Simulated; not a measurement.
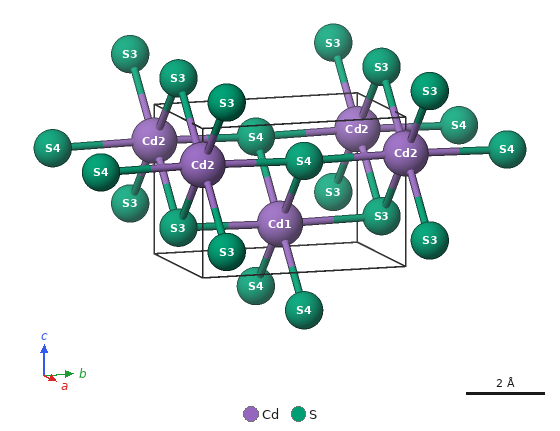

The starting point is a symmetric starting cell of CdS. The picture is a ball-and-stick view of the cell of the calculation, seen slightly off an axis.

Theory: DFT PBE, scalar-relativistic, plane waves, PAW. (plane-wave cutoff 420 eV; k-point mesh 10 × 8 × 10; occupations gaussian; smearing width 0.05 eV; no spin polarisation)

Change: The cell is strained by −1.9 % along c, −2.9 % along a, −3.9 % along b (volume −8.3 %) and atoms are displaced by up to 0.33 Å (root mean square over those that move 0.25 Å) relative to the cell: Cd2 0.33 Å along −c, S3 0.09 Å along +c. No relaxation follows. The starting cell wasn't computed here and needn't be at equilibrium, so the pressure needn't be due to the change alone.

The input:
```yaml
crystal:
  lattice:
    - [3.7871356522, 0.0, 0.0]
    - [0.0, 5.2991342132, 0.0]
    - [0.0, 0.0, 3.8258331518]
  atoms:
    - { symbol: Cd, position: [0.5, 0.5, 0.330351261] }
    - { symbol: Cd, position: [0.0, 0.0, 0.669648739] }
    - { symbol: S, position: [0.5, 0.0, 0.279669586] }
    - { symbol: S, position: [0.0, 0.5, 0.720330414] }
basis:
  ecutwfc: 420
kpoints:
  mp_grid: { grid: [10, 8, 10] }
hamiltonian:
  xc: pbe
scf:
  occupations: { method: gaussian, width: 0.05 }
output:
  forces: true
  stress: true
  eigenvalues: true
```

Predict the response.

The pressure is 13.9 GPa (not all of it need come from the change, since the unchanged cell can be under pressure at this level too). The principal stresses (compression positive) are 19.6 GPa along a, 12.1 GPa along c, 9.9 GPa along b. The largest forces, 1.8 eV/Å, act on S3 and S4; on S3 it points along −c. The forces mostly point back along the displacements (cosine −0.84). Some distances before and after: Cd–S 2.756 → 2.411 to 3.005 Å. The space group stays Pmmn (No. 59).

The changed structure in the same view:

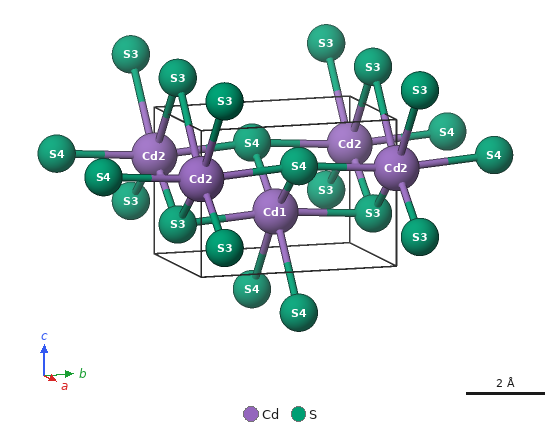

Run time: the PBE single point behind this (4 atoms in its input) took 10 s on one thread (processor not recorded). The program was a development build.
